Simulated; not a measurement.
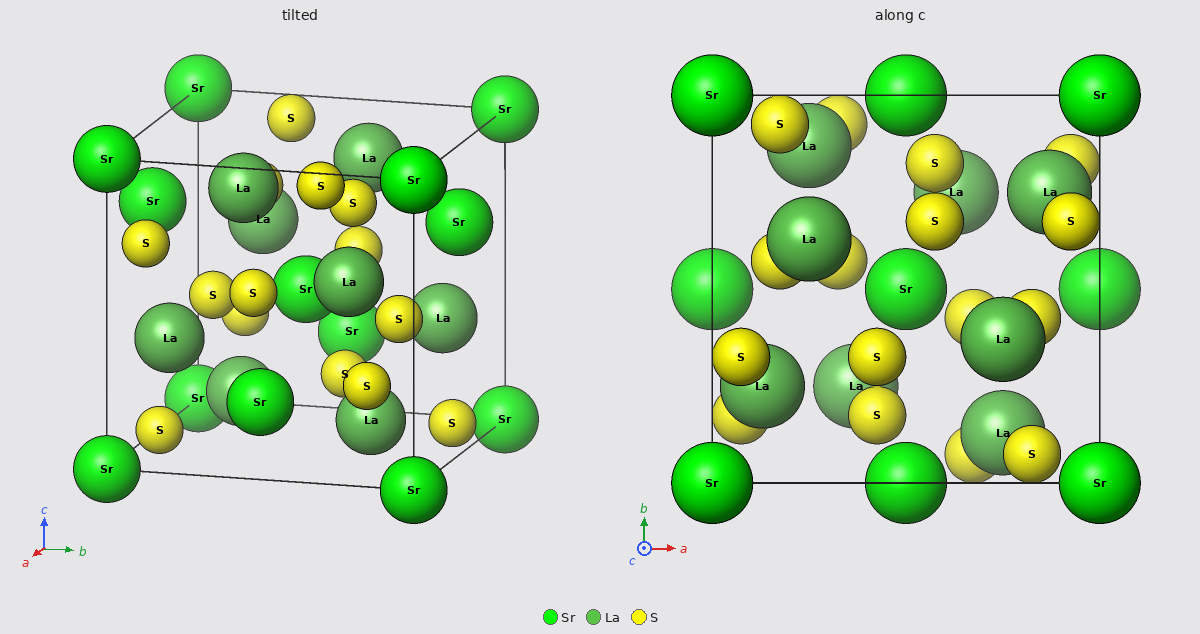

View slightly off an axis and along the c axis, drawn as a spheres-only model. The frame is the conventional unit cell; atoms at its boundary are shown with their periodic copies.

SrLa$_{2}$S$_{4}$, space group I-42d (No. 122), a = 8.827 Å, b = 8.827 Å, c = 8.790 Å, α = 90.00°, β = 90.00°, γ = 90.00°. Starting structure: a structure listed in the Materials Project. Earlier steps of the study may have refined or changed the cell and positions. The program was used for an electronic-structure calculation on it.

This one geometry was computed with an electronic-structure code (DFT, plane waves, PAW) at five levels of theory: PBE0, r2SCAN, HSE06, PBE and PBE with spin-orbit coupling. It was relaxed beforehand with r2SCAN.

> How does the band gap change with the level of theory?

PBE with spin-orbit coupling: a gap of 2.20 eV, direct; PBE: a gap of 2.25 eV, direct; r2SCAN: a gap of 2.63 eV, direct; HSE06: a gap of 3.12 eV, direct; PBE0: a gap of 3.83 eV, direct.

> Collect the results in a table.

| level | cutoff (eV) | k-mesh of the run's cell | gap (eV) | pressure (GPa) |
| --- | --- | --- | --- | --- |
| PBE0 | 420 | 2×2×2 | 3.83 | -0.7 |
| r2SCAN | 500 | 4×4×4 | 2.63 | 0.0 |
| HSE06 | 420 | 2×2×2 | 3.12 | -0.7 |
| PBE | 420 | 4×4×4 | 2.25 | 0.0 |
| PBE with spin-orbit coupling | 420 | 4×4×4 | 2.20 | 0.0 |

Gaps are taken on the k-mesh or band path of each run.

Run times: 5 timed runs behind this (inputs of 14 atoms) took 22 to 74 s of wall time each (median 46 s), on one NVIDIA H100 GPU, with 2 threads of AMD EPYC 7R13 (Zen 3). Of these: r2SCAN single point, 22 s; PBE band structure, 46 s; PBE0 single point, 60 s; HSE06 single point, 74 s. The times give a sense of scale, and aren't a controlled comparison. The hosts were shared, so the times are rough. The program was a development build.
